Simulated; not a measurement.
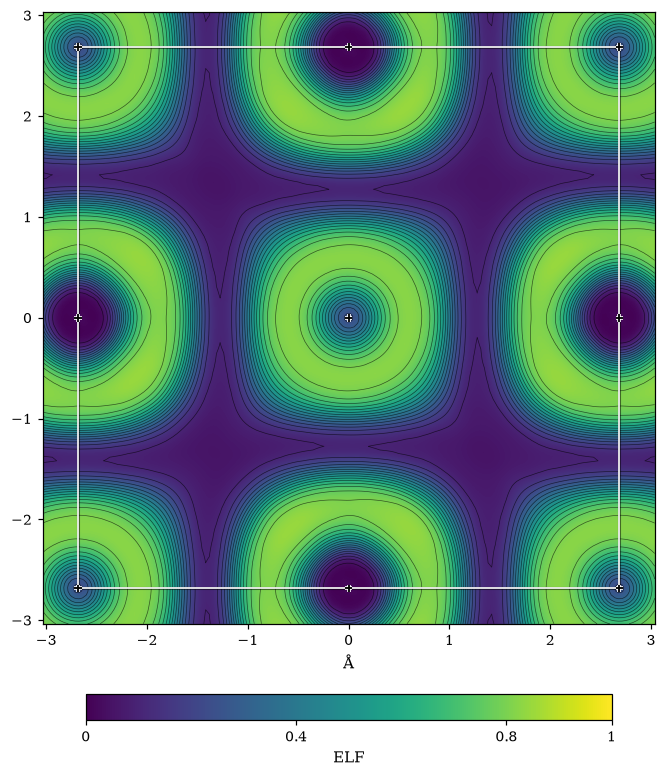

The electron localisation function on a plane through atoms (crosses mark nuclei in the plane).

Level of theory: DFT, PAW plane waves, PBE.

Candidates:
A. LaO, a = 5.37 Å, b = 5.37 Å, c = 5.37 Å, α = 90.00°, β = 90.00°, γ = 90.00°. Space group Fm-3m; built by placing these elements on a known structure type; computed pressure about −11 GPa in this cell; computed without spin polarisation.
B. Ta2C, a = 3.08 Å, b = 3.08 Å, c = 4.91 Å, α = 90.00°, β = 90.00°, γ = 120.00°. Space group P-3m1; not relaxed (largest force 0.4 eV/Å); computed pressure about 10 GPa in this cell.
C. Cs2ReCl6, a = 10.33 Å, b = 10.33 Å, c = 10.33 Å, α = 90.00°, β = 90.00°, γ = 90.00°. Space group Fm-3m; computed without spin polarisation.

Which system is this?

Candidate A: LaO on the (010) plane of the conventional cell, which holds O and La. La–O (2.68 Å): the ELF is about 0.10 at the midpoint; no shared electron pair shows on this line.

Run times: 3 timed runs behind this (inputs of 2 to 9 atoms) took 5.8 to 63 s of wall time each, on one thread (processor not recorded). The program was a development build.
